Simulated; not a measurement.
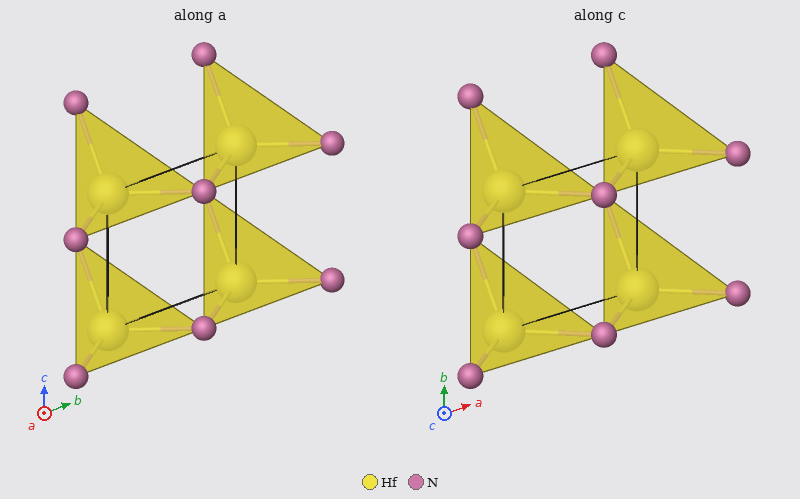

A polyhedral rendering, viewed along the a axis and along the c axis. The lines enclose the simulation cell; boundary atoms appear with their images. Some atoms of the next cells are drawn as well.

This input was run:
```yaml
crystal:
  lattice:
    - [0.0, 2.35662912, 2.25843624]
    - [2.35662912, 0.0, 2.25843624]
    - [2.35662912, 2.35662912, 0.0]
  atoms:
    - { symbol: Hf, position: [0.0, 0.0, 0.0] }
    - { symbol: "N", position: [0.75, 0.75, 0.75] }
basis:
  ecutwfc: 420
kpoints:
  mp_grid: { grid: [16, 16, 16] }
hamiltonian:
  xc: pbesol
scf:
  occupations: { method: gaussian, width: 0.15 }
output:
  forces: true
  stress: true
  eigenvalues: true
  write_density: true
  write_potential: true
  elf: true
  volumetric_format: npy
```
Run as:
```sh
dft run input.yaml --threads 1 --pin off --max-ram 2560MiB --backend cpu --events-out ev --progress --plain --runs-dir out
```

Setup: DFT PBEsol, scalar-relativistic, plane waves, PAW; plane-wave cutoff 420 eV, 16×16×16 k-mesh, Gaussian smearing of 0.15 eV, no spin polarisation.

> What does the calculation say: metal or gapped?

A metal: bands cross the Fermi level.

> What pressure does the calculation give for this cell?

The computed pressure is 37.1 GPa (compressed: it would expand). The stress isn't hydrostatic: its largest component is 40.5 GPa in size.

Origin of the cell: a structure listed in the Materials Project. The cell was then strained or its atoms displaced on purpose. It was run through an electronic-structure code as a DFT input.

At this level of theory the run's own cell isn't at rest (compressed, at 37 GPa), so its distances can differ from those at equilibrium, the more so the softer the solid.

Time and hardware: the PBEsol single point behind this (2 atoms in its input) took 23 s (wall time) on one thread of Intel Xeon at 2.7 GHz, with a peak memory of 0.48 GiB. The host was shared, so the time is rough. The program was a development build.
